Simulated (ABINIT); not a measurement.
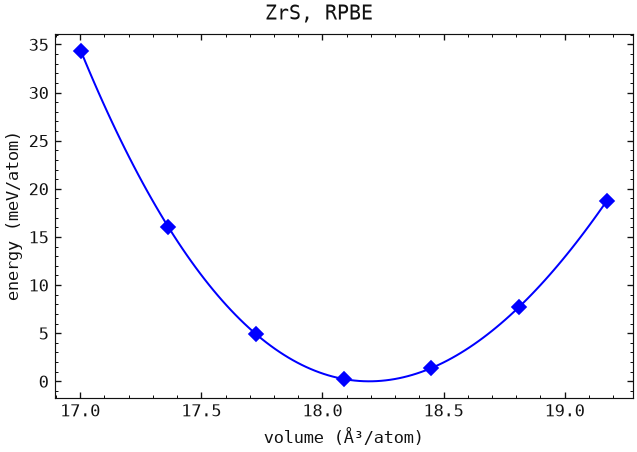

The picture above shows the energy against volume for ZrS, space group Fm-3m (No. 225).

Cell as given: a = 3.712 Å, b = 3.712 Å, c = 3.712 Å, α = 60.00°, β = 60.00°, γ = 60.00°; 2 atoms.

Method: plane-wave DFT, no spin polarisation; energies at scaled volumes of the given cell, shape and fractions fixed, counted from the fit's minimum, third-order Birch-Murnaghan fit (ABINIT 10.8.3). Level: RPBE.

k mesh 9×9×9; occupations Fermi–Dirac; smearing width 0.05 eV; potentials JTH PAW PBE v2.0; wave cutoff 544.2 eV; program settings ecut fine grid 1088.46 eV.

This calculation gives: equilibrium volume 18.19 Å³/atom and bulk modulus 125 GPa.

Now the level changes from RPBE to RPBE with D4. Predict the effect.

The equilibrium volume falls from 18.19 to 17.32 Å³/atom (−4.8 %) and the bulk modulus rises from 125 to 139 GPa (+11 %).

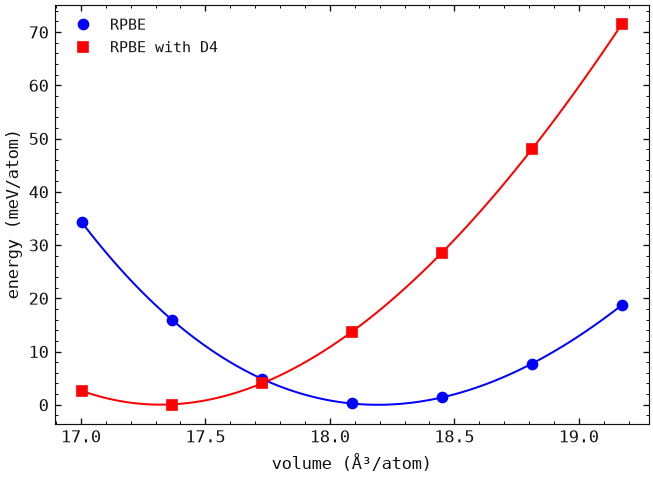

The two results together.

For both, limits of the calculation: pressures at fixed basis lie under the slope of the energies.

V0 and the bulk modulus come from third-order Birch–Murnaghan fits.

Wall-clock times with 2 atoms in the input: RPBE equation of state, 84 s; RPBE+D4 equation of state, 1.7 min. They ran on one thread of Arm Neoverse V2. The times give a sense of scale, and aren't a controlled comparison. The hosts were shared, so the times are rough.
